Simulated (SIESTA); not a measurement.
# Energy of Al2Ru along an even scaling of the cell

System: Al2Ru (I4/mmm, 3 atoms in the cell).
Method: Kohn-Sham DFT of a periodic cell, PBEsol, PseudoDojo 0.4 standard, converted to PSML, no spin polarisation (SIESTA 5.4.2).

The 7 runs differ only in the geometry, by an even scaling of the cell at fixed fractional positions. The structure derives from a Materials Project entry.

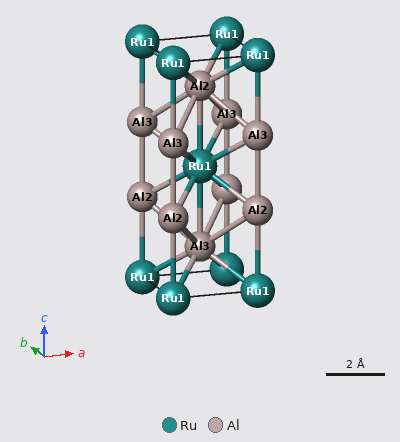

Figure 1. The structure of run 4 (ball-and-stick view of the cell 2 times as large as that of the calculation, set on its symmetry axes, seen slightly off an axis; atoms are numbered from 1 in the order of the input). An atom can appear more than once, as a periodic image.

### Input of run 4
```
SystemName                      Al2Ru
SystemLabel                     Al2Ru
NumberOfSpecies                 2
NumberOfAtoms                   3
%block ChemicalSpeciesLabel
  1  44 Ru
  2  13 Al
%endblock ChemicalSpeciesLabel

LatticeConstant                 1.0 Ang
%block LatticeVectors
    -1.5604216200     1.5604216200     4.2218055900
     1.5604216200    -1.5604216200     4.2218055900
     1.5604216200     1.5604216200    -4.2218055900
%endblock LatticeVectors
AtomicCoordinatesFormat         Fractional
%block AtomicCoordinatesAndAtomicSpecies
     0.0000000000     0.0000000000     0.0000000000  1  Ru
     0.3407978100     0.3407978100     0.0000000000  2  Al
     0.6592021900     0.6592021900     0.0000000000  2  Al
%endblock AtomicCoordinatesAndAtomicSpecies

%block kgrid.MonkhorstPack
   12   0   0  0.0
    0  12   0  0.0
    0   0  12  0.0
%endblock kgrid.MonkhorstPack
XC.Functional                   GGA
XC.Authors                      PBEsol
PAO.BasisSize                   DZP
PAO.EnergyShift                 0.003 Ry
Mesh.Cutoff                     800 Ry
OccupationFunction              FD
ElectronicTemperature           0.05 eV
MaxSCFIterations                120
SCF.MustConverge                false
SCF.Mixer.Method                Pulay
SCF.Mixer.Weight                0.25
SCF.Mixer.History               8
SCF.DM.Tolerance                5.0e-05
SCF.H.Tolerance                 1.0e-03 eV
WriteForces                     true
Charge.Mulliken                 end
Charge.Hirshfeld                end
Charge.Voronoi                  end
SaveRho                         true
SaveElectrostaticPotential      true
%block PAO.Basis
  Ru 5
  n=4 0 2
    3.003 0.000
  n=5 0 2
    8.548 0.000
  n=4 1 2
    3.442 0.000
  n=5 1 1
    8.548
  n=4 2 2
    5.925 0.000
%endblock PAO.Basis
```

Command:
```bash
siesta < Al2Ru.fdf > Al2Ru.out 2>&1
```

Lattice vectors (Å) and fractional positions of run 4:
```
  -1.560422    1.560422    4.221806
   1.560422   -1.560422    4.221806
   1.560422    1.560422   -4.221806
Ru  0.000000  0.000000  0.000000
Al  0.340798  0.340798 -0.000000
Al  0.659202  0.659202  0.000000
```

Run 5 has the same physical settings and fractional positions; its lattice vectors (Å) are:
```
  -1.570756    1.570756    4.249765
   1.570756   -1.570756    4.249765
   1.570756    1.570756   -4.249765
```

### Results, with one run withheld

```tsv
run	volume per atom (Å³)	free energy per atom, from the lowest run given (meV)	pressure (GPa)
1	12.884	36.48	14.03
2	13.158	16.72	9.19
3	13.432	4.80	4.83
4	13.706	0.00	0.88
5	13.980	?	?
6	14.255	8.96	−5.87
7	14.529	21.56	−8.78
```

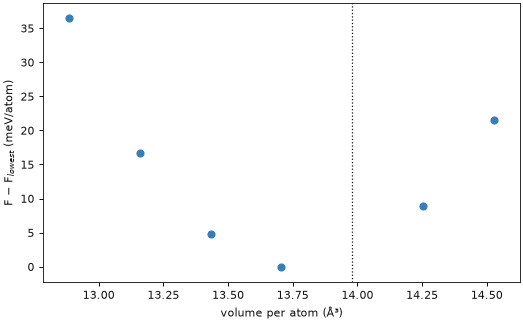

Figure 2. Free energy per atom of the runs given; the dotted line marks run 5.

Estimate the energy of run 5 from the others.

A cubic polynomial in V^(−2/3) (the Birch–Murnaghan form), fitted to the 6 runs given, misses them by at most 0.01 meV per atom. With x = V^(−2/3) − 0.17517 Å⁻², it reads F = 0.5434 + 1309.7 x + 5.8592e+05 x² + 2.2069e+05 x³ (meV per atom). At run 5 it gives 1.57 meV per atom, and the run itself gives 1.59. The slope of the fit gives a pressure −dF/dV of −2.67 GPa there, and the run prints −2.67 GPa. The fit has its minimum at 13.772 Å³ per atom, where V d²F/dV² gives 183 GPa. Cell shape and fractional positions are held, so this is the stiffness under even scaling; the relaxed bulk modulus wasn't computed.

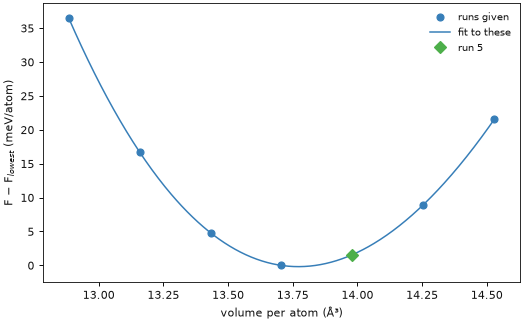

Figure 3. The fit and the withheld run.

### Some lines of the output (run 5)
```
[...]
outcell: Cell volume (Ang**3)        :     41.9413
stepf: Fermi-Dirac step function
siesta: Etot    =     -2869.955071
siesta: FreeEng =     -2869.955245
        iscf     Eharris(eV)        E_KS(eV)     FreeEng(eV)     dDmax    Ef(eV) dHmax(eV)
siesta: E_KS(eV) =            -2876.8312
siesta: E_KS - E_eggbox =     -2876.8312
siesta: Etot    =     -2876.831215
siesta: FreeEng =     -2876.833682
siesta:         Fermi =      -6.384735
siesta: Cell volume =         41.941341 Ang**3
    Orbital volume contribution        =           5.046927 eV
```

Notes: Points of doubt noted for this run: mulliken charges of long orbitals. With a small basis of atomic orbitals these values can differ much from converged plane-wave results.

Run times: 7 timed runs behind this (PBEsol single point; inputs of 3 atoms) took 4.4 to 6 min of wall time each (median 5.1 min), on one thread of Intel Xeon 6975P-C (Granite Rapids). The hosts were shared, so the times are rough.
